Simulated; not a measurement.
# Run report: Ti₁₂Cl, single-point calculation (part 4 of 4)

The same run, continued: Ti₁₂Cl (slab, 13 atoms in the cell); DFT PBE, scalar-relativistic, plane waves, PAW, PAW set soft_1, spin-polarised; cutoff 420 eV, 5×6×1 k-mesh, Gaussian smearing of 0.1 eV, collinear spins. The structure derives from a Materials Project entry.

Geometry of the input (Å; fractional positions):
```
5.6639  0.0000  0.0000
0.0000  4.5793  0.0000
0.0000  0.0000  23.5507
Ti 0.2500  0.0000  0.1698
Ti 0.7500  0.0000  0.1698
Ti 0.0000  0.5000  0.2260
Ti 0.5000  0.5000  0.2260
Ti 0.2500  0.0000  0.2821
Ti 0.7500  0.0000  0.2821
Ti 0.2500  0.5000  0.3395
Ti 0.7500  0.5000  0.3395
Ti 0.0000  0.0000  0.3940
Ti 0.5000  0.0000  0.3940
Ti 0.2500  0.5000  0.4480
Ti 0.7500  0.5000  0.4480
Cl 0.3750  0.7500  0.5656
```

Output, continued
```
  k-point 2 ↑: bands = ["-55.5863", "-55.4987", "-55.4391", "-55.3651", "-55.3318", "-55.3115", "-55.3018", "-55.2351", "-55.0983", "-55.0455", "-55.0211", "-54.9668", "-32.1046", "-32.0319", "-31.9640", "-31.9576", "-31.8896", "-31.8823", "-31.8572", "-31.8280", "-31.7962", "-31.7545", "-31.7250", "-31.7138", "-31.6579", "-31.6351", "-31.6212", "-31.5768", "-31.5590", "-31.5571", "-31.5352", "-31.4712", "-31.4677", "-31.4545", "-31.4402", "-31.4280", "-31.4098", "-31.3903", "-31.3454", "-31.3339", "-31.3291", "-31.2741", "-31.1680", "-31.1195", "-31.1084", "-31.0886", "-31.0705", "-31.0306", "-11.6193", "-3.2243", "-2.1682", "-1.3639", "-1.1101", "-0.9129", "-0.8025", "-0.6669", "-0.6308", "-0.5244", "-0.2564", "-0.1701", "-0.0647", "0.0893", "0.1280", "0.2514", "0.3688", "0.4044", "0.6156", "0.6559", "0.8266", "0.8945", "0.9042", "1.0926", "1.1149", "1.2059", "1.3785", "1.4575", "1.7225", "1.8274", "1.9112", "1.9606", "1.9816", "2.0180", "2.0940", "2.1710", "2.2071", "2.3139", "2.5928", "2.6866", "2.7228", "2.7392", "2.7622", "2.8232"]
  k-point 15 ↓: bands = ["-55.5423", "-55.4768", "-55.4453", "-55.3509", "-55.3352", "-55.3226", "-55.2888", "-55.2557", "-55.0857", "-55.0691", "-54.9822", "-54.9626", "-32.0082", "-31.9900", "-31.9626", "-31.8663", "-31.8198", "-31.8141", "-31.7921", "-31.7682", "-31.7133", "-31.7044", "-31.6744", "-31.6527", "-31.6363", "-31.6304", "-31.6169", "-31.5733", "-31.5678", "-31.5602", "-31.5438", "-31.5291", "-31.5175", "-31.4935", "-31.4725", "-31.4516", "-31.4295", "-31.4116", "-31.3958", "-31.3642", "-31.3075", "-31.2855", "-31.2692", "-31.2484", "-31.1179", "-31.0883", "-31.0419", "-31.0325", "-11.6240", "-3.0585", "-2.1965", "-1.9282", "-1.2863", "-0.6988", "-0.4032", "-0.3185", "-0.2461", "-0.1178", "-0.0089", "0.0708", "0.1740", "0.2001", "0.2416", "0.2978", "0.3736", "0.4751", "0.5589", "0.6110", "0.6519", "0.7275", "0.8526", "0.9215", "1.1486", "1.1780", "1.2661", "1.4483", "1.5078", "1.6513", "1.6599", "1.6869", "1.7728", "1.9698", "2.0490", "2.1532", "2.3048", "2.3469", "2.3645", "2.4142", "2.4961", "2.5702", "2.7009", "2.7624"]
--- Löwdin populations: 13 sites ---
  site symbol       q [e]    m [muB]
     0     Ti     11.8834     0.0468
     1     Ti     11.8833    -0.0168
     2     Ti     11.7896    -0.0086
     3     Ti     11.7890    -0.0083
     4     Ti     11.9096     0.0153
     5     Ti     11.9102     0.0149
     6     Ti     11.9460     0.0019
     7     Ti     11.9351     0.0041
     8     Ti     11.7484    -0.0183
     9     Ti     11.7446    -0.0041
    10     Ti     11.6893    -0.3004
    11     Ti     11.7042     0.3827
    12     Cl      7.4798     0.0043
  spilling = 0.010514 (of n_electrons = 151.000000)
```

File populations.tsv
```
# site	symbol	l	j	q_up	q_dn
# orbitals = lowdin
# n_electrons = 151.000000
# spilling = 0.010514
0	Ti	0_3S	-	0.986017	0.986029
0	Ti	0_4S	-	0.496814	0.495736
0	Ti	1_3P	-	2.993353	2.993328
0	Ti	2_3D	-	1.488910	1.443195
1	Ti	0_3S	-	0.986040	0.986011
1	Ti	0_4S	-	0.497199	0.495629
1	Ti	1_3P	-	2.993355	2.993334
1	Ti	2_3D	-	1.456654	1.475073
2	Ti	0_3S	-	0.981525	0.981521
2	Ti	0_4S	-	0.463979	0.464438
2	Ti	1_3P	-	2.996108	2.996122
2	Ti	2_3D	-	1.448883	1.457010
3	Ti	0_3S	-	0.981523	0.981519
3	Ti	0_4S	-	0.464105	0.464539
3	Ti	1_3P	-	2.996116	2.996132
3	Ti	2_3D	-	1.448595	1.456427
4	Ti	0_3S	-	0.976009	0.975973
4	Ti	0_4S	-	0.447856	0.447311
4	Ti	1_3P	-	2.992506	2.992413
4	Ti	2_3D	-	1.546082	1.531427
5	Ti	0_3S	-	0.975974	0.975996
5	Ti	0_4S	-	0.448331	0.447922
5	Ti	1_3P	-	2.992418	2.992478
5	Ti	2_3D	-	1.545795	1.531257
6	Ti	0_3S	-	0.975062	0.975089
6	Ti	0_4S	-	0.449973	0.450029
6	Ti	1_3P	-	2.991364	2.991583
6	Ti	2_3D	-	1.557533	1.555337
7	Ti	0_3S	-	0.975138	0.975080
7	Ti	0_4S	-	0.446552	0.447229
7	Ti	1_3P	-	2.991820	2.991378
7	Ti	2_3D	-	1.556104	1.551822
8	Ti	0_3S	-	0.980715	0.980698
8	Ti	0_4S	-	0.451845	0.452546
8	Ti	1_3P	-	2.995885	2.995889
8	Ti	2_3D	-	1.436619	1.454202
9	Ti	0_3S	-	0.980760	0.980760
9	Ti	0_4S	-	0.448523	0.448469
9	Ti	1_3P	-	2.995795	2.995786
9	Ti	2_3D	-	1.445152	1.449323
10	Ti	0_3S	-	0.985146	0.985029
10	Ti	0_4S	-	0.412390	0.422853
10	Ti	1_3P	-	2.993316	2.993161
10	Ti	2_3D	-	1.303625	1.593800
11	Ti	0_3S	-	0.985293	0.985383
11	Ti	0_4S	-	0.428858	0.418605
11	Ti	1_3P	-	2.992520	2.992693
11	Ti	2_3D	-	1.636766	1.264074
12	Cl	0_3S	-	0.991363	0.991378
12	Cl	1_3P	-	2.750694	2.746365
```

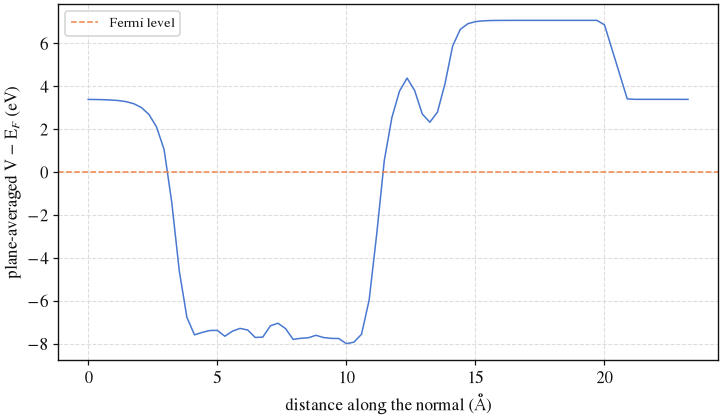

**Figure 1.** Plane average of the electrostatic potential energy of an electron across the cell, from the Fermi level. The vacuum level lies 7.08 eV above the Fermi level on the upper side and 3.39 eV on the lower.

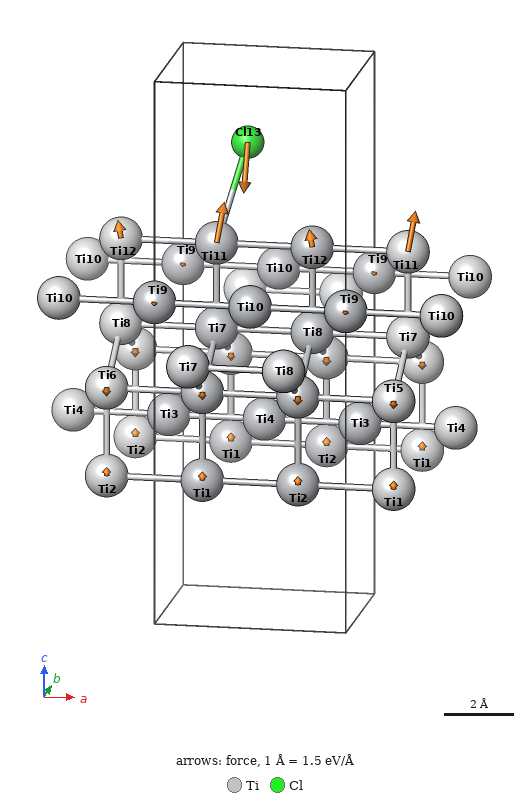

**Figure 2.** Forces on the atoms as orange arrows (ball-and-stick view of the cell of the calculation, with the vacuum cut short, seen slightly off an axis; neighbours outside the cell are drawn fainter; atoms are numbered from 1 in the order of the input); the smallest are left out. The largest act on Cl13 (2.27 eV/Å); Ti11 (1.84 eV/Å); Ti12 (0.83 eV/Å). The geometry is not a stationary point of this energy.

Key numbers

| quantity | value |
| --- | --- |
| outcome | converged |
| electrons treated | 151 |
| free energy | −31069.8737 eV |
| work function, top face | 7.08 eV |
| work function, bottom face | 3.39 eV |
| Fermi energy | 1.445 eV |
| gap on the k-point mesh | none (metallic) |
| net moment of the cell | 0.11 μB |
| integrated absolute moment | 0.92 μB |
| work function (upper face) | 7.08 eV |
| largest force (length of the vector) | 2.274 eV/Å |
| wall time | 4.4 min (CPU time 8.6 min) |
| peak memory | 1.9 GiB |

Remarks

The electronic state found may not be the lowest one.

Hardware: 2 threads of AMD EPYC 9R45 (Zen 5). The host was shared with other jobs. The program was a development build.
